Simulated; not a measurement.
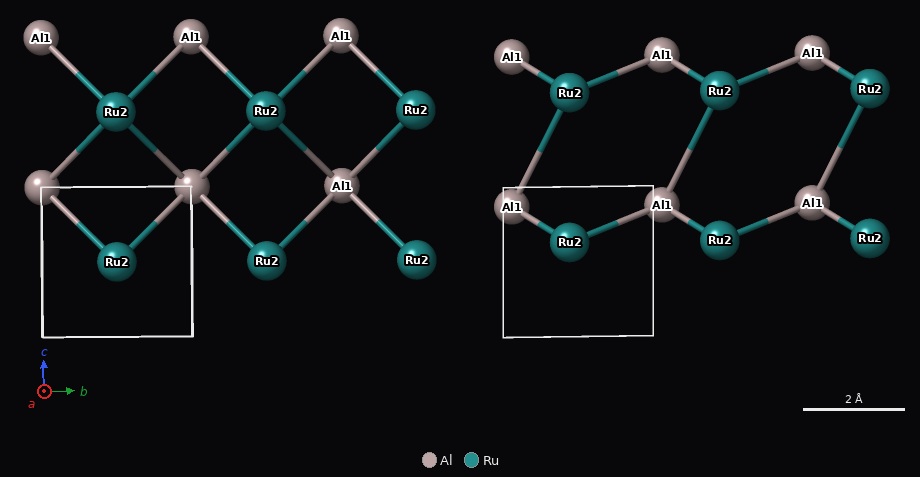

Two geometries of solid AlRu (set up in P1), drawn at one scale. One is the start of a relaxation, the other its converged end. The picture is a ball-and-stick view of the cell of the calculation, repeated 1 × 3 × 2 with one cell outlined, seen along the a axis.

These are results of an electronic-structure code, DFT PBEsol, scalar-relativistic, plane waves, PAW, not measurements. Settings: plane-wave cutoff 420 eV; k-point mesh 12 × 12 × 12; occupations gaussian; smearing width 0.15 eV; no spin polarisation; cell and atoms relaxed; force threshold 0.01 eV/Å; at most 80 steps.

> Which of the two is the end point?

The left one is the relaxed one. Case: all atoms moved at random, sigma 0.4 Å for each component, cell strained at random, sigma 0.01; relaxed back. The largest moves relative to the cell, 0.45 Å, are those of Al1 and Ru2. Al1 goes along [−1 −1 2]. By element the largest moves are Al 0.45 Å, Ru 0.45 Å. Cell: a 2.960 → 2.976 Å (+0.5 %), b 2.982 → 2.976 Å (−0.2 %), c 2.974 → 2.976 Å (0.0 %), α 89.2° → 90.0°, β 90.3° → 90.0°, γ 89.1° → 90.0°. Volume +0.4 %. Near-neighbour distances that change, for instance: Al1–Ru2 3.429 → 2.577 Å, Al1–Ru2 (another image) 1.785 → 2.577 Å, Al1–Ru2 (another image) 3.118 → 2.577 Å, Al1–Ru2 (another image) 3.092 → 2.577 Å. New near contacts form, among them: Al1–Ru2 (3.12 → 2.58 Å), Al1–Ru2 (3.43 → 2.58 Å). Among the angles between lasting bonds that change: Ru2–Al1–Ru2 141.7° → 180.0°, Al1–Ru2–Al1 141.7° → 180.0°, Al1–Ru2–Al1 140.6° → 109.5°. Within 0.06 Å the space group is Cm at the start and Pm-3m at the end; at a tighter tolerance it can be lower. Over 5 accepted moves (7 points after the start) the energy falls by 5.247 eV per cell of the calculation. Largest force component: 11 eV/Å at the start, under 0.0001 eV/Å at the end. The pressure goes from 74.37 to 0.00 GPa. At 2 points the geometry stayed and the basis and grid were re-selected for the new cell (energy shift of less than 0.05 meV per cell of the calculation at most each time).

Cost: the PBEsol cell relaxation behind this (2 atoms in its input) needed 4.5 min (wall time) on one thread of Arm Neoverse V1, with a peak memory of 0.65 GiB. The command was `dft run input.yaml --threads 1 --pin off --max-ram 2560MiB --backend cpu --events-out ev --progress --plain --runs-dir out`. The host was shared, so the time is rough. The program was a development build.
